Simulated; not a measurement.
```
CELL_PARAMETERS angstrom
4.05003 0.00000 0.00000
-2.02502 3.50743 0.00000
0.00000 0.00000 39.70885
ATOMIC_POSITIONS crystal
As 0.66667 0.33333 0.05221
Al 0.33333 0.66667 0.03125
Al 0.66667 0.33333 0.11467
As 0.00000 0.00000 0.13548
Al 0.00000 0.00000 0.19796
As 0.66667 0.33333 0.30208
As 0.33333 0.66667 0.21878
Al 0.33333 0.66667 0.28126
Al 0.66667 0.33333 0.36455
As 0.00000 0.00000 0.38536
Al 0.00000 0.00000 0.44782
As 0.33333 0.66667 0.46859
Al 0.66667 0.33333 0.94781
As 0.33333 0.66667 0.96859
As 0.66667 0.33333 0.88536
Al 0.00000 0.00000 0.86455
As 0.00000 0.00000 0.80207
Al 0.66667 0.33333 0.69795
Al 0.33333 0.66667 0.78125
As 0.33333 0.66667 0.71878
As 0.66667 0.33333 0.63548
Al 0.00000 0.00000 0.61467
As 0.00000 0.00000 0.55221
Al 0.33333 0.66667 0.53125
```

Computed with an electronic-structure code, DFT PBE, scalar-relativistic, plane waves, PAW.

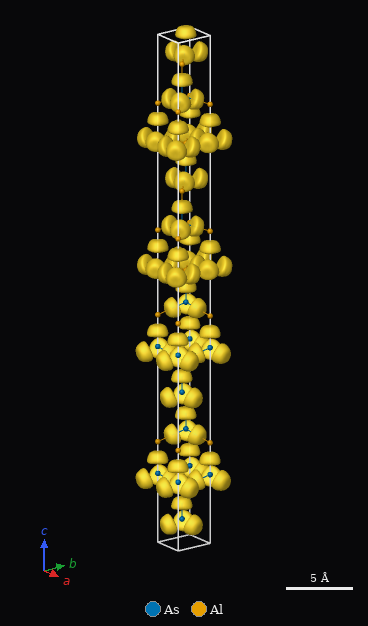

AlAs (interface cell). Isosurface of the electron localisation function at 0.7 (yellow), seen slightly off an axis. Core shells and regions of very low density are left out. Sticks mark near contacts.

Core electrons are frozen (PAW), and the valence fields are smoothed inside the atomic spheres.

> Describe the localisation domains.

At this value the surface marks out 48 regions between bonded Al–As atoms (shared pairs), counted in one cell of 24 atoms. Regions shared between cells count once.

Values along the shortest contacts:
Al–As (2.48 Å): the ELF peaks at about 0.90 between the atoms; a shared electron pair.

A run of the PBE cell relaxation behind this (24 atoms in its input) took 7.9 min on 2 threads of Arm Neoverse V2, with a peak memory of 1.8 GiB. The command was `dft run input.yaml --threads 2 --pin off --max-ram 5120MiB --backend cpu --events-out ev --progress --plain --runs-dir out`. The host was shared, so the time is rough. The program was a development build.
